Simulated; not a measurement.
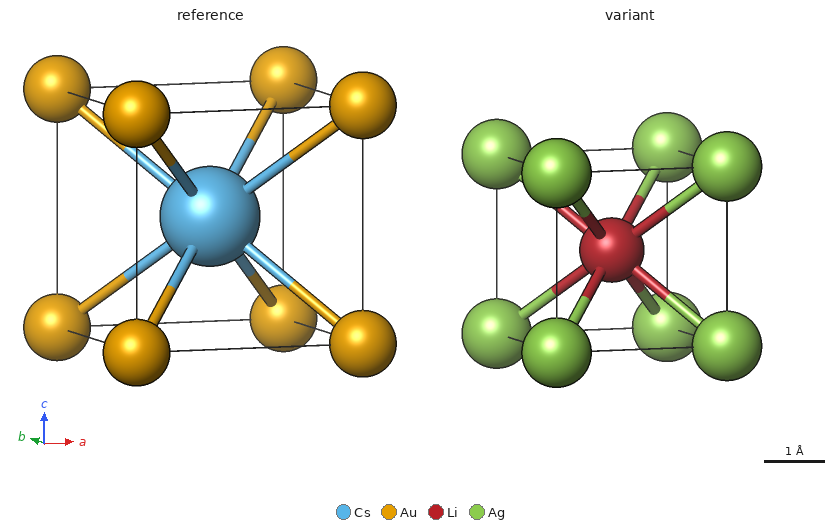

Left: crystalline CsAu (set up in Pm-3m). Right: the same structure after one change, at the same scale. The picture is a ball-and-stick view of the cell of the calculation, seen slightly off an axis.

These are results of DFT LDA, scalar-relativistic, plane waves, PAW, not measurements. Set-up: plane-wave cutoff 420 eV; occupations gaussian; no spin polarisation. The k-mesh is chosen for each cell (8×8×8, 14×14×14). Smearing widths differ between the runs.

Question: What distinguishes the right structure from the left one?

Answer: Every gold atom is replaced by silver and every caesium atom is replaced by lithium, which gives LiAg. Cell and atoms are relaxed again (to zero pressure within 0.1 GPa, forces under 0.01 eV/Å).

Question: And its effect?

Answer: The volume per atom goes from 33.15 to 14.14 Å³. The volume changes by −57.3 %, with a = b = c 4.047 → 3.047 Å (−24.7 %). The space group stays Pm-3m (No. 221).

Of two of the runs behind this (LDA cell relaxation; inputs of 2 atoms), the shorter took 6.1 s of wall time and the longer 6.4 s, on one thread of Arm Neoverse V1. The hosts were shared, so the times are rough. The program was a development build.
